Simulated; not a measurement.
Consider this structure.

```
CELL_PARAMETERS angstrom
3.06036 0.00000 0.00000
0.00000 3.06036 0.00000
0.00000 0.00000 4.32800
ATOMIC_POSITIONS crystal
Ti 0.50000 0.50000 0.01733
C 0.00000 0.00000 0.00000
Ti 0.00000 0.00000 0.51733
C 0.50000 0.50000 0.50000
```

Q: Work out the structure from the coordinates.

A: The stoichiometry is TiC. It is body-centred tetragonal, space group I4mm (No. 107). Content of the cell: 2 Ti, 2 C (Z = 2). Ti is coordinated by six C in a distorted octahedral arrangement at 2.09 to 2.24 Å. About every C there are six Ti in a distorted octahedral arrangement at 2.09 to 2.24 Å. Some metal-metal contacts may not be counted. The bonds build a three-dimensional framework.

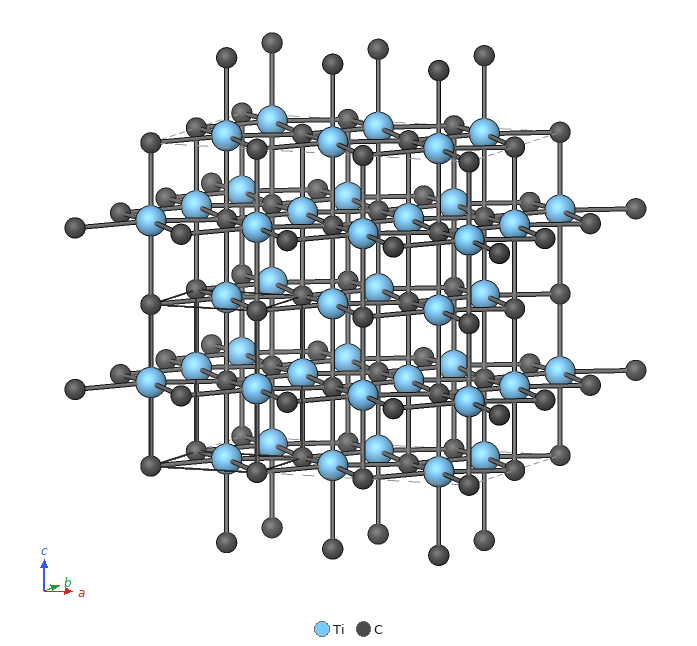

The crystal in a ball-and-stick representation, seen slightly off an axis. One conventional unit cell is drawn solid; the view covers 3×2×2 cells. Some neighbours outside the box are added. Colours: titanium blue, carbon dark grey.

The structure comes from a structure as deposited in the Crystallography Open Database. The cell was then strained or its atoms displaced on purpose. It went into a calculation with the program.

At this level of theory the run's own cell isn't at rest (stretched, at -5 GPa and forces up to 0.7 eV/Å), so its distances can differ from those at equilibrium, the more so the softer the solid.

Time and hardware: the PBEsol single point behind this (2 atoms in its input) took 33 s (wall time) on one thread of Intel Xeon at 2.5 GHz (Skylake/Cascade Lake), with a peak memory of 0.45 GiB. Launch command: `dft run input.yaml --threads 1 --pin off --max-ram 2560MiB --backend cpu --events-out ev --progress --plain --runs-dir out`. The host was shared, so the time is rough. The program was a development build.
